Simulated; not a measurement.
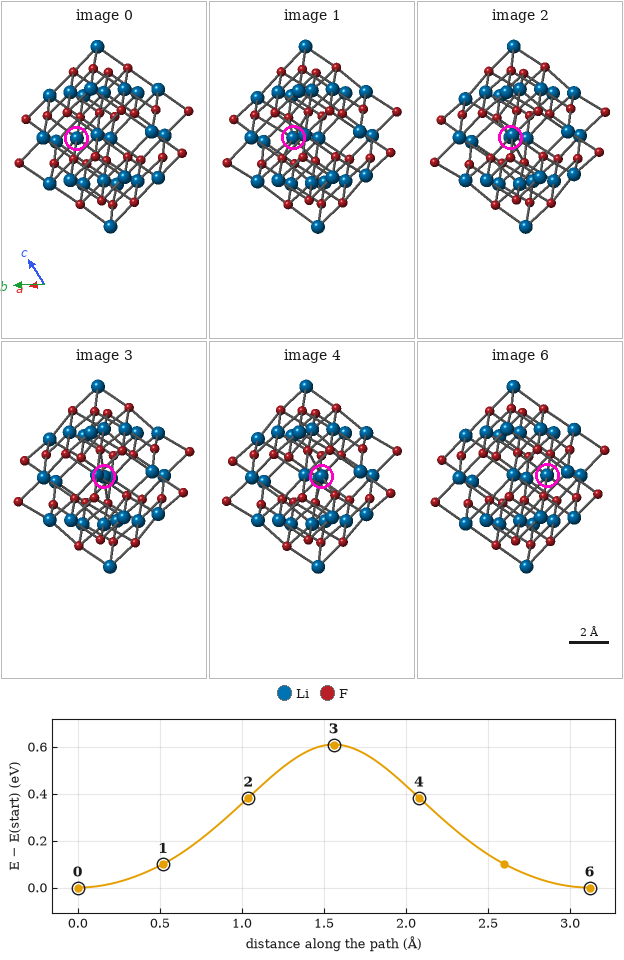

A nudged-elastic-band calculation for a defect cell of composition Li₇F₈ (cell charge −1) with a Li vacancy (15 atoms in the cell). Images are numbered from 0 (start) to 6 (end). A ball-and-stick model of the atoms within 5.0 Å of the middle of the path, seen from a free direction. The moving atom is ringed, with any periodic copies. Bonds to atoms that aren't drawn are left out.

All numbers below come from DFT PBE, scalar-relativistic, plane waves, PAW. Set-up: plane-wave cutoff 420 eV; k-point mesh 4 × 4 × 4; Gaussian smearing 0.05 eV; 5 movable images; climbing image; force threshold 0.05 eV/Å; iteration limit 60.

Q: Read off the barrier and say what moves.

A: It is a vacancy jump: a nearby atom moves into the empty site and leaves its own site empty. A Li atom travels furthest, 2.88 Å from end to end, along −b, on a straight line. At the highest image its nearest neighbour (F) is 1.67 Å away, against 2.03 Å at the start, and the surrounding atoms stand up to 0.22 Å off the mean of their end positions. The barrier is about 0.61 eV in both directions, with image 3 at the top; the ends have the same energy. The band converged in 6 iterations, with a climbing image at the top.

Limits of the set-up: the periodic images lie only 5.8 Å apart, so the values are limited by the cell's size; the cell is charged, on a uniform background, and energies carry no finite-size correction.

The run took about 7 core-minutes on a shared host.
